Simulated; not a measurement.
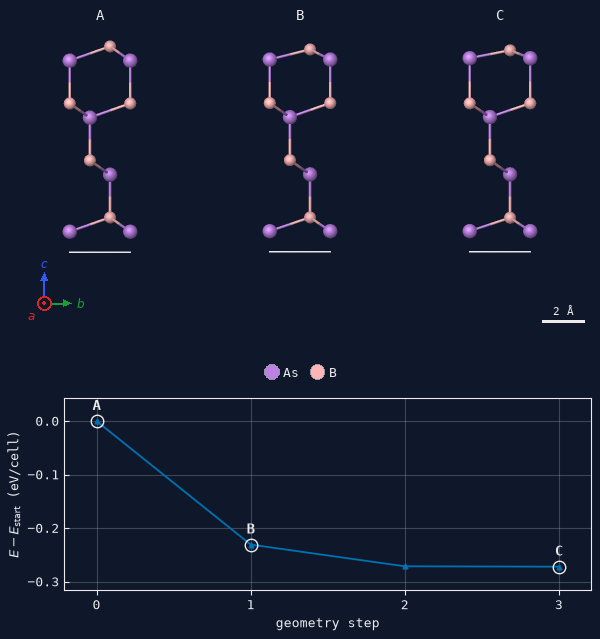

Frames of a relaxation of a slab of composition BAs (cut from the F-43m phase), marked on the history of the run. A ball-and-stick model of the 2 × 1 repeat of the cell, outlined in the plane, without the vacuum, seen along the a axis.

Case: (1 1 1) slab, atoms relaxed. The slab is the (1 1 1) face of BAs.

Computed with DFT PBE, scalar-relativistic, plane waves, PAW.

Input file:
```yaml
crystal:
  lattice:
    - [3.4003508765, 0.0, 0.0]
    - [-1.7001754383, 2.9447902409, 0.0]
    - [0.0, 0.0, 24.0232183101]
  atoms:
    - { symbol: As, position: [0.0, 0.0, 0.3121979704] }
    - { symbol: B, position: [0.3333333333, 0.6666666667, 0.3410905904] }
    - { symbol: As, position: [0.3333333333, 0.6666666667, 0.4277684502] }
    - { symbol: B, position: [0.6666666667, 0.3333333333, 0.4566610701] }
    - { symbol: As, position: [0.6666666667, 0.3333333333, 0.5433389299] }
    - { symbol: B, position: [0.0, 0.0, 0.5722315498] }
    - { symbol: As, position: [0.0, 0.0, 0.6589094096] }
    - { symbol: B, position: [0.3333333333, 0.6666666667, 0.6878020296] }
basis:
  ecutwfc: 420
kpoints:
  mp_grid: { grid: [9, 9, 1] }
hamiltonian:
  xc: pbe
scf:
  occupations: { method: gaussian, width: 0.05 }
output:
  forces: true
  eigenvalues: true
relax:
  adjacent_minimum: "off"
  f_tol: 0.02
  max_steps: 60
efield:
  axis: 3
  dipole_correction: true
  ramp_width: 0.04
```

Command:
```bash
dft run input.yaml --threads 1 --pin off --max-ram 2560MiB --backend cpu --events-out ev --progress --plain --runs-dir out
```

### What happens along the run?

Over 3 geometry steps the energy falls by 0.272 eV per cell of the calculation. The largest force component goes from 2.2 to 0.013 eV/Å. B8 moves most relative to the structure's centre: 0.19 Å along the normal (−c). By element the largest moves are B 0.19 Å, As 0.12 Å. The cell stays as it was. Some distances before and after: B6–As7 2.082 → 2.199 Å, As7–B8 2.082 → 2.000 Å, B2–As3 2.082 → 2.115 Å, B4–As5 2.082 → 2.104 Å. Among the angles between lasting bonds that change: B6–As7–B8 109.5° → 101.0°, B8–As7–B8 109.5° → 116.4°, As7–B8–As7 109.5° → 116.4°. The run took 67 s on 1 thread of Arm Neoverse V1 (shared host), peak memory 0.44 GiB. From step 0 to 1: B8 moves most (0.15 Å), energy −0.231 eV per cell of the calculation. From step 1 to 3: As7 moves most (0.07 Å), energy −41.3 meV per cell of the calculation.

```csv
step,"E − E(0), meV/atom","largest force component, eV/Å"
0,0.00,2.1719
1,-28.85,0.8581
2,-33.92,0.0766
3,-34.01,0.0127
```
